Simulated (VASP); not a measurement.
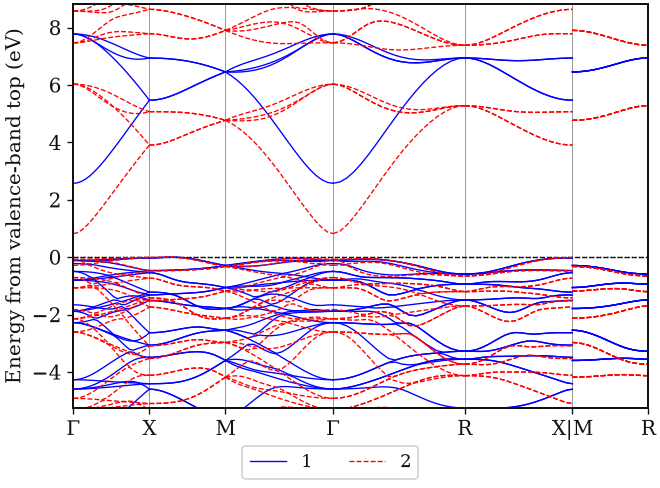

Band structures of SnO2, space group Pa-3, 12 atoms in the cell (cubic a = 5.116 Å), by two methods on the same cell. Each is counted from its own valence-band top.

Which curve is which? The methods: TB-mBJ, PBEsol.

Answer. 1 is TB-mBJ; 2 is PBEsol. TB-mBJ gives a gap of 2.57 eV along the path and PBEsol gives a gap of 0.82 eV along the path.

Settings. TB-mBJ: VASP PAW PBE potentials, release 64 (Sn_d, O), no spin polarisation, no spin-orbit coupling, 6×6×6 k mesh, 520 eV cutoff, Gaussian smearing of 0.02 eV (VASP 6.6.1). PBEsol: VASP PAW PBE potentials, release 64 (Sn_d, O), no spin polarisation, no spin-orbit coupling, 6×6×6 k mesh, 520 eV cutoff, Gaussian smearing of 0.02 eV (VASP).

The PAW data sets were made with another functional. The usual form of SnO2 is rutile. The cell was derived from a database entry in an earlier step, so it needn't be the measured one. TB-mBJ: this is a model potential built to give gaps, with no total energy. LDA, GGA and most meta-GGA functionals understate gaps.

Wall times with 12 atoms in the input: PBEsol band structure, 5.5 min; TB-mBJ band structure, 14 min. They ran on one MPI rank of Intel Xeon 6975P-C (Granite Rapids). Launch command: `mpirun -np 1 vasp_std > vasp.out`. The times give a sense of scale, and aren't a controlled comparison. The hosts were shared with other jobs.
